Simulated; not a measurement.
**A series of single points on BN**

System: BN (2 atoms in the cell).
Method: DFT r2SCAN, scalar-relativistic, plane waves, PAW, no spin polarisation.

The 8 runs differ only in the geometry, by a shift of atoms along one path in a fixed cell. The shift s is measured from run 5: B1 moves along the Cartesian direction (0.71, 0.71, 0.00). The structure derives from a Materials Project entry.

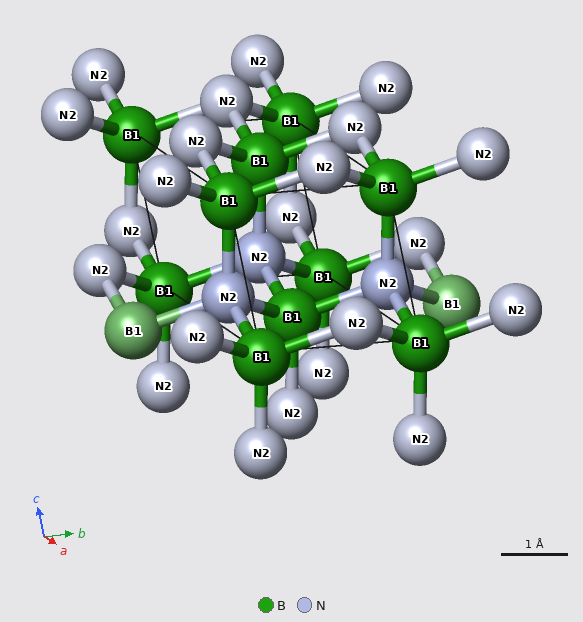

Figure 1. The structure of run 5 (ball-and-stick view of the cell 2 times as large as that of the calculation, set on its symmetry axes, seen slightly off an axis; neighbours outside the cell are drawn fainter; atoms are numbered from 1 in the order of the input).

### Input of run 5
```yaml
crystal:
  lattice:
    - [0.0, 1.813001, 1.813001]
    - [1.813001, 0.0, 1.813001]
    - [1.813001, 1.813001, 0.0]
  atoms:
    - { symbol: B, position: [0.0, 0.0, 0.0292515054] }
    - { symbol: "N", position: [0.75, 0.75, 0.75] }
basis:
  ecutwfc: 500
kpoints:
  mp_grid: { grid: [12, 12, 12] }
hamiltonian:
  xc: r2scan
scf:
  occupations: { method: gaussian, width: 0.05 }
output:
  forces: true
  stress: true
  eigenvalues: true
```

Run 6 differs from it as follows:
```diff
-    - { symbol: B, position: [0.0, 0.0, 0.0292515054] }
+    - { symbol: B, position: [0.0, 0.0, 0.048752509] }
```

### Results, with one run withheld

| run | shift s of B1 (Å) | free energy per atom, from the lowest run given (meV) | pressure (GPa) | gap on the mesh (eV) | force along the path (eV/Å) |
| --- | --- | --- | --- | --- | --- |
| 1 | −0.2750 | 231.71 | 6.59 | 3.17 | 4.692 |
| 2 | −0.1750 | 55.33 | −2.25 | 4.05 | 2.358 |
| 3 | −0.0500 | 0.00 | −4.98 | 4.75 | −0.591 |
| 4 | −0.0250 | 11.08 | −4.43 | 4.52 | −1.181 |
| 5 | 0.0000 | 29.52 | −3.53 | 4.28 | −1.770 |
| 6 | 0.0500 | ? | ? | ? | ? |
| 7 | 0.0750 | 128.93 | 1.41 | 3.60 | −3.529 |
| 8 | 0.1000 | 176.69 | 3.80 | 3.38 | −4.111 |

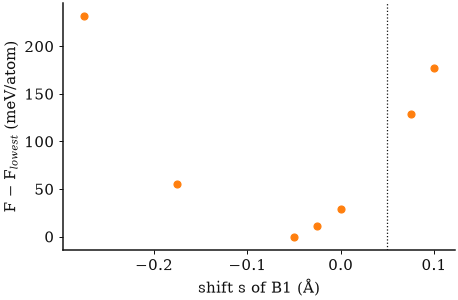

Figure 2. Free energy per atom of the runs given; the dotted line marks run 6.

Fit the runs given and predict run 6.

A cubic polynomial in the coordinate, fitted to the 7 runs given, misses them by at most 0.07 meV per atom. With x = s + 0.0500, it reads F = 0.066308 + 293.76 x + 5888.9 x² + 33.061 x³ (meV per atom). At run 6 it gives 88.36 meV per atom, and the run itself gives 88.48. The slope of the fit gives a force −dF/ds of −2.945 eV/Å along the path (summed over the atoms that move), and the printed forces give −2.944 eV/Å. The fit has its minimum at s = −0.0749 Å. The gap on the mesh lies between 3.17 eV (run 1) and 4.75 eV (run 3); run 6 has 3.82 eV. These are gaps of this functional on this mesh, which can miss the band edges; they aren't the measured gap.

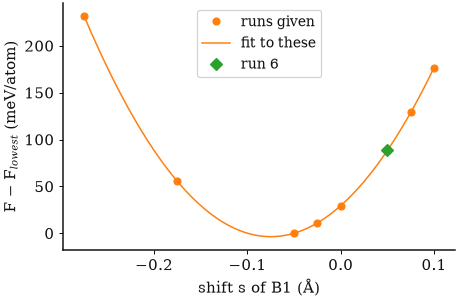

Figure 3. The fit and the withheld run.

### Output, shortened to warnings, some set-up lines, iterations and results (run 6)
```
Basis set: ecut = 500 eV, 307 PW (Γ), exchange–correlation on 80×80×80 points (64 copies of the dense FFT grid, shifted against one another)
Symmetry: 2 space group operations
k-points: 476 of 1728 (time reversal used)
Initial density: superposition of atomic densities (neutral atoms: chi_scale 0, normalization atom), corrected by the library's trained network
[...]
SCF iter   1: F=—  HF=-543.731048 eV  |F-HF|=—  |Δ(HF+E_count)|=         —  Δρ=1.20e-2  dr2=1.33e-2  dr2_τ=3.24e-1  ethr=1.77e-3  ⟨swp⟩=4.7  Hψ=25184  notcnv=0
SCF iter   2: F=—  HF=-543.819368 eV  |F-HF|=—  |Δ(HF+E_count)|=   8.83e-2  Δρ=6.53e-3  dr2=1.85e-3  dr2_τ=2.58e-4  ethr=1.66e-4  ⟨swp⟩=2.0  Hψ=11424  notcnv=0
SCF iter   3: F=—  HF=-543.819664 eV  |F-HF|=—  |Δ(HF+E_count)|=   2.96e-4  Δρ=1.77e-3  dr2=1.37e-4  dr2_τ=3.09e-5  ethr=2.31e-5  ⟨swp⟩=1.7  Hψ=4506  notcnv=0
SCF iter   4: F=—  HF=-543.819685 eV  |F-HF|=—  |Δ(HF+E_count)|=   2.18e-5  Δρ=1.71e-4  dr2=1.92e-6  dr2_τ=2.05e-7  ethr=1.71e-6  ⟨swp⟩=2.0  Hψ=5651  notcnv=0
SCF iter   5: F=—  HF=-543.819685 eV  |F-HF|=—  |Δ(HF+E_count)|=   1.02e-7  Δρ=6.23e-5  dr2=3.67e-7  dr2_τ=1.69e-8  ethr=2.40e-8  ⟨swp⟩=2.5  Hψ=5691  notcnv=0
SCF iter   6: F=-543.819685 eV  HF=-543.819685 eV  |F-HF|=1.11e-9  |Δ(HF+E_count)|=   1.98e-8  Δρ=9.98e-6  dr2=7.91e-9  dr2_τ=2.87e-10  ethr=1.25e-9  ⟨swp⟩=5.0  Hψ=19041  …
SCF 1 converged in 6 iterations: F = -543.819685 eV  dr2 = 7.91e-9
SCF converged after 6 iterations
Free energy (F): -543.819685 eV
Harris-Foulkes:  -543.819685 eV  (|F-HF|=1.11e-9)
Internal energy: -543.819685 eV  (E = F + TS)
E sigma→0 (E₀):  -543.819685 eV
Fermi energy:    13.729631 eV
--- Per-component energies (eV) ---
  E_band       = 21.036078
  E_kinetic    = 185.641488
  E_local      = -177.219238  (includes V_loc(G=0)·N_el)
  E_nonlocal   = 55.976600
  E_hartree    = 50.193711
  E_xc         = -92.190109
  E_vxc        = -127.605355  (∫ρ·V_xc dr)
  E_paw        = -209.472011  (= ΣΔE_a)
  E_vpaw       = -23.146541  (= ΣTr[D̂ρ^β])
  E_aug_tail   = 0.000020  (compensation charges beyond the density's cutoff)
  E_vtau       = 7.002709  (kinetic-family band-sum trace: ∫τ·v_τ [+ j·A + Jᵃ·Aᵃ] dr)
  E_ewald      = -356.702141
  E_core_change = -0.048007  (= ΣΔE_core)
  E_smearing   = -0.000000  (= −TS)
  E_closure    = -0.000000  (closes the sum)
  Σ components = -543.819685   (vs F -543.819685, Δ=0.00e0)
--- Forces (eV/Å), atoms counted from 1 ---
  atom   1  B     -2.08204599    -2.08204599     0.73495701
  atom   2  N      2.08204256     2.08204256    -0.73495261
  max |Σ_I F_I| component: 4.40e-6 eV/Å
--- Stress (GPa, compression-positive) ---
       -0.922175       4.859796      -0.444911
        4.859796      -0.922175      -0.444911
       -0.444863      -0.444863       0.018044
  P = ⅓ Tr σ = -0.6088 GPa (-6.088 kbar)
```

Run times: 8 timed runs behind this (r2SCAN single point; inputs of 2 atoms) needed 7.7 to 7.9 s of wall time each (median 7.8 s), on one thread (processor not recorded). The program was a development build.
